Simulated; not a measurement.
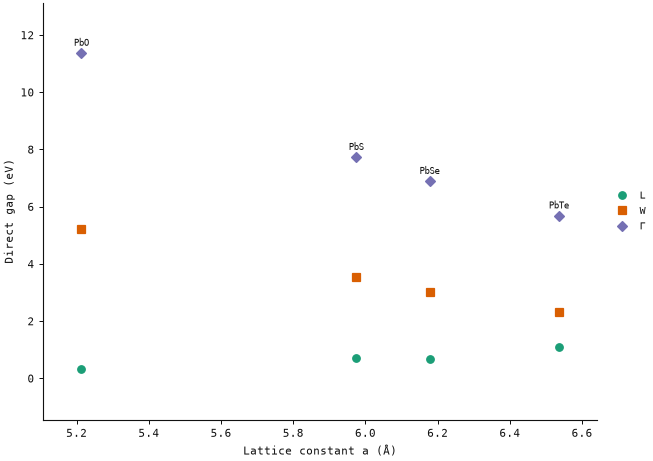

Direct gap at each named k point, for four rocksalt crystals against the lattice constant, each in a cell relaxed with r2SCAN. All by the program with r2SCAN, without spin-orbit coupling, no moments; potentials: built-in PAW set.

**How does the value at Γ change from O to Te?**

PbO 11.36, PbS 7.72, PbSe 6.88 and PbTe 5.67 eV: it falls at each step to the heavier element.

```csv
compound,a (Å),k mesh,L (eV),W (eV),Γ (eV),smallest gap found (eV)
PbO,5.213,8×8×8,0.32,5.21,11.36,0.20
PbS,5.974,8×8×8,0.69,3.55,7.72,0.69
PbSe,6.177,8×8×8,0.66,3.01,6.88,0.66
PbTe,6.536,8×8×8,1.09,2.31,5.67,1.09
```

The PAW data sets were made with another functional. Spin-orbit coupling is left out, which matters for Pb, Te and Se. The usual form of PbO is litharge (tetragonal). In PbO the smallest gap is indirect or lies off these points.

Timing: 4 timed runs behind this (r2SCAN single point; inputs of 2 atoms) took 2.2 to 8.3 s of wall time each, on 2 threads of various Arm Neoverse and Intel Xeon processors (where recorded). Some hosts were shared, so the times are rough. The program was a development build.
